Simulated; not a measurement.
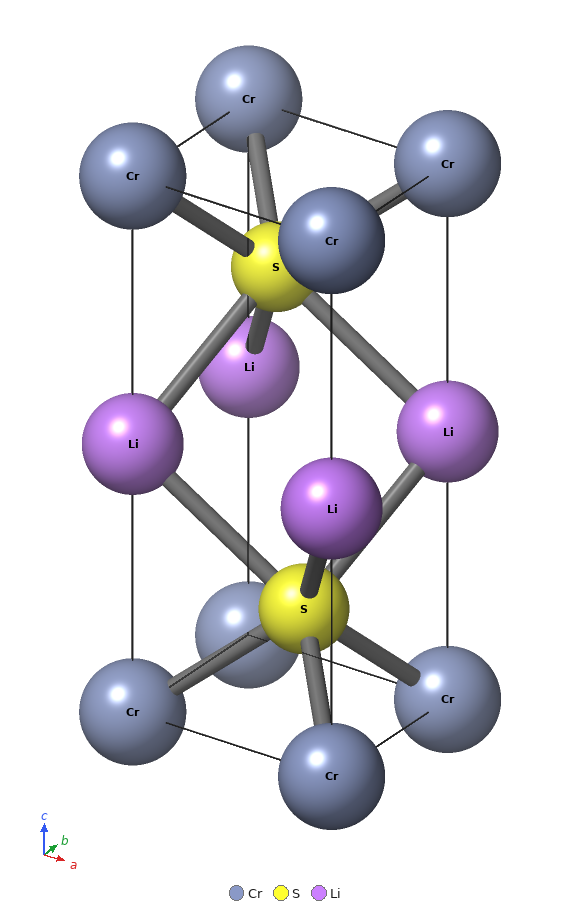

Ball-and-stick drawing of the structure, looking slightly off an axis. Thin lines show the conventional unit cell, with boundary atoms drawn in all their periodic places.

Lattice: a = 3.46 Å, b = 3.46 Å, c = 6.02 Å, α = 90.00°, β = 90.00°, γ = 120.00°.

Which compound is drawn?

LiCrS$_{2}$. The cell holds 1 Li, 1 Cr, 2 S, counting shared atoms by their share.

Which space group does it belong to?

P-3m1 (No. 164), with Cr on 1a, S on 2d and Li on 1b.

In how many dimensions do the bonds extend?

With all bonds counted the structure is a three-dimensional framework. Leaving out the bonds to Li, what remains is CrS2 layers parallel to (001).

Origin of the cell: a structure as deposited in the Crystallography Open Database. Earlier steps of the study may have refined or changed the cell and positions. It was the input of a calculation with the program.

Cost: the run behind this (8 atoms in its input) took 30 s (wall time) on 2 threads (processor not recorded). The program was a development build.
